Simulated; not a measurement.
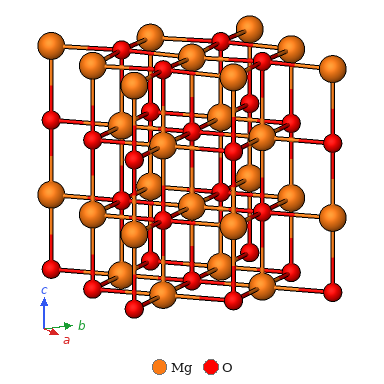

System: Na on a slab of content MgO. The picture shows the clean slab (repeated in the plane, vacuum cut away).

Cell as given: a = 5.951 Å, b = 5.951 Å, c = 23.312 Å, α = 90.00°, β = 90.00°, γ = 90.00°; 32 atoms.

Computed with an electronic-structure code: adsorption at several starting sites on a slab cut from the named crystal, one adsorbate a surface cell, the lower planes held, the adsorption energy counts from the clean slab and the free, spin-polarised adsorbate, negative where bound, plane waves with PAW datasets, Γ-centred k mesh. Level: PBE with D3(BJ), collinear spin.

- crystal formula: MgO
- crystal space group number: 225
- Miller index h: 1
- Miller index k: 0
- Miller index l: 0
- top plane: MgO
- bottom plane: MgO
- planes: 4
- surface cell: (2, 2)
- slab thickness as cut: 6.31 Å
- vacuum: 17 Å
- surface area: 35.41 Å²
- wave cutoff: 420 eV
- k mesh: 5×5×1
- occupations: Gaussian
- smearing width: 0.05 eV
- boundary: dipole corrected
- adsorbate: Na

Sites are named by a rule of distances and placed in fractions of the cell vectors a and b; the slab's top layers relax too; key: 1 = top site at (0.75, 0.75); 2 = hollow site at (0.00, 0.25).

Describe the result: the adsorption energy of each starting site.

Among these starts the lowest is no. 1, at −0.560 eV; no. 2 is 0.133 eV higher.

| starting site | adsorption energy (eV) | height over highest slab atom (Å) | dipole change (e Å) |
| --- | --- | --- | --- |
| no. 1 | −0.560 | 2.471 | −0.138 |
| no. 2 | −0.427 | 2.717 | −0.107 |

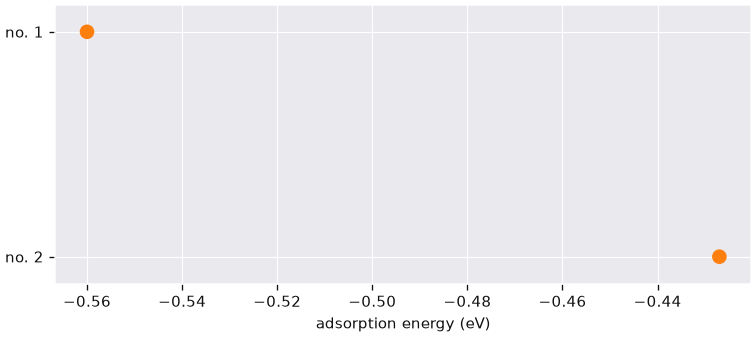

Caveats: odd k mesh can miss points on the zone edge; starting moments lost; xc potential rough in thin density.

Cost: 3 timed runs behind this (PBE+D3(BJ) relaxation; inputs of 32 to 33 atoms) took 2.6 to 10 min of wall time each, on 4 threads of Intel Xeon at 2.5 GHz (Skylake/Cascade Lake). Launch command: `dft run input.yaml --threads 4 --pin off --max-ram 10240MiB --backend cpu --events-out ev --progress --plain --runs-dir out`. The hosts were shared with other jobs. The program was a development build.
